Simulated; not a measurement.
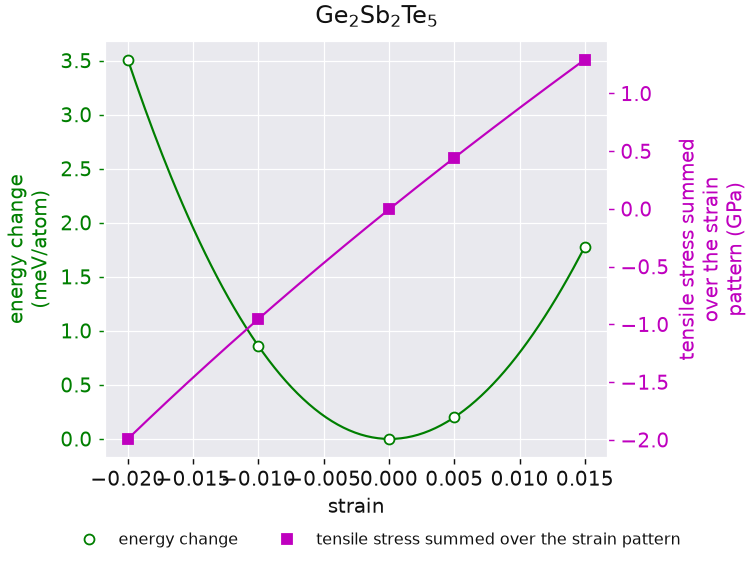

Calculation: homogeneous strain of a crystal along one Voigt pattern with engineering shear, fractional coordinates fixed, by plane-wave density functional theory with PAW datasets, free energies less that of the undisturbed cell; scalar-relativistic. Level: PBEsol, no spin polarisation.

- wave cutoff: 420 eV
- k mesh: 12×12×4
- occupations: Gaussian
- smearing width: 0.15 eV
- k shift: (0, 0, 0) (mesh steps)
- start: relaxed
- strain pattern: (0, 1, 0, 0, 0, 0) (xx yy zz yz xz xy with engineering shear)

The given structure:
```yaml
crystal:
  lattice:
    - [4.20173, 0.00000, 0.00000]
    - [-2.10087, 3.63881, 0.00000]
    - [0.00000, 0.00000, 17.10608]
  atoms:
    - { symbol: Ge, position: [0.00000, 0.00000, 0.33811] }
    - { symbol: Ge, position: [0.00000, 0.00000, 0.66189] }
    - { symbol: Sb, position: [0.33333, 0.66667, 0.11669] }
    - { symbol: Sb, position: [0.66667, 0.33333, 0.88331] }
    - { symbol: Te, position: [0.00000, 0.00000, 0.00000] }
    - { symbol: Te, position: [0.33333, 0.66667, 0.78106] }
    - { symbol: Te, position: [0.66667, 0.33333, 0.21894] }
    - { symbol: Te, position: [0.33333, 0.66667, 0.42068] }
    - { symbol: Te, position: [0.66667, 0.33333, 0.57932] }
```

**Figure.** Energy change and tensile stress summed over the strain pattern against strain for Ge₂Sb₂Te₅, space group P-3m1 (No. 164).

The energy change is 3.51 meV/atom at strain −0.020 and 1.78 meV/atom at 0.015; the lowest computed point is at strain 0.000 (0.00 meV/atom). The tensile stress summed over the strain pattern rises from −1.992 GPa at strain −0.020 to 1.294 GPa at 0.015, and changes sign near 0.000.

Timing: 5 of the runs behind this (PBEsol single point; inputs of 9 atoms) took 35 to 53 s of wall time each (median 53 s), on 2 threads of AMD EPYC 7R43 (Zen 3) or Intel Xeon 6975P-C (Granite Rapids). Launch command: `dft run input.yaml --threads 2 --pin off --max-ram 5120MiB --backend cpu --events-out ev --progress --plain --runs-dir out`. The hosts were shared with other jobs. The program was a development build.
